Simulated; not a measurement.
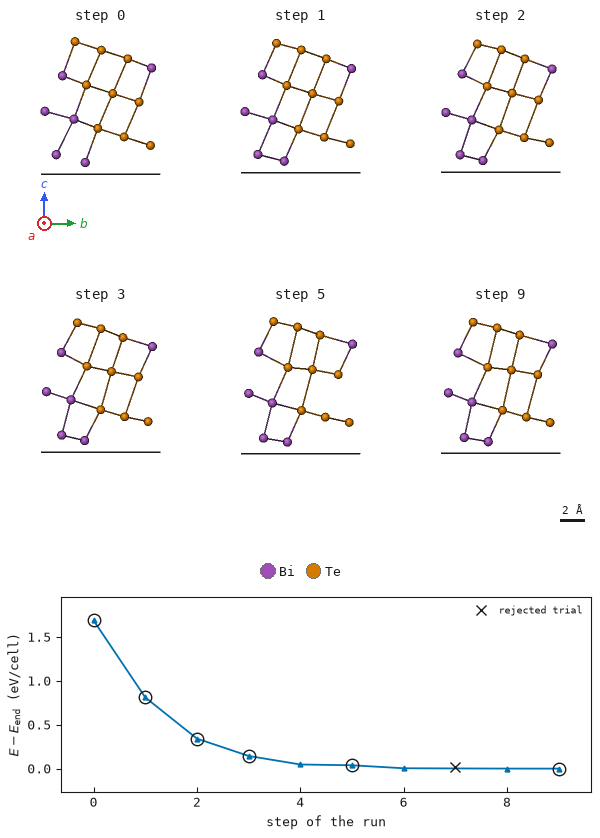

Frames of a relaxation of a slab of composition Bi$_{2}$Te$_{3}$ (cut from the R-3m phase), marked on the history of the run. Style: ball-and-stick. Shown: the 2 × 1 repeat of the cell, outlined in the plane, without the vacuum, along the a axis.

The slab is the (0 1 2) face of Bi2Te3.

Level of theory: DFT PBE, scalar-relativistic, plane waves, PAW. (plane-wave cutoff 420 eV; k-point mesh 8 × 4 × 1; occupations gaussian; smearing width 0.1 eV; no spin polarisation; dipole correction; atoms relaxed in a fixed cell; force threshold 0.02 eV/Å; at most 60 steps)

### What happens along the run?

The largest move relative to the layer's centre is that of a Bi atom, 0.77 Å at 64° to the normal (−c side). Largest moves by element: Bi 0.77 Å, Te 0.73 Å. The lattice vectors keep their values. Some distances before and after: Bi–Te 3.141 → 3.802 Å, Bi–Te 3.141 → 3.685 Å, Te–Te 3.272 → 3.794 Å, Bi–Te 3.141 → 3.605 Å. Among the angles between lasting bonds that change: Bi–Bi–Bi 81.5° → 96.5°, Bi–Te–Bi 90.7° → 78.7°, Te–Bi–Te 90.7° → 78.7°. Over 8 accepted moves (9 points after the start) the energy falls by 1.688 eV per cell of the calculation. Largest force component: 1.3 eV/Å at the start, 0.0095 eV/Å at the end. The line search rejected the trial step at point 7 of the run, counted from 0. The run took 6.6 min on 8 threads of Arm Neoverse V2 (shared host), peak memory 6.2 GiB. From step 0 to 1: a Te atom moves most (0.19 Å), energy −0.877 eV per cell of the calculation. From step 1 to 2: a Bi atom moves most (0.19 Å), energy −0.469 eV per cell of the calculation. From step 2 to 3: a Bi atom moves most (0.18 Å), energy −0.198 eV per cell of the calculation. From step 3 to 5: Te atoms move most (0.34 Å), energy −0.106 eV per cell of the calculation. From step 5 to 9: a Te atom moves most (0.09 Å), energy −38.1 meV per cell of the calculation.

```csv
step,"E − E(0), meV/atom","largest force component, eV/Å",note
0,0.00,1.2907,
1,-58.48,1.0646,
2,-89.76,0.4818,
3,-102.93,0.2953,
4,-109.42,0.1583,
5,-110.02,0.2638,
6,-112.29,0.0579,
7,-111.52,0.1427,rejected
8,-112.53,0.0270,
9,-112.56,0.0095,
```
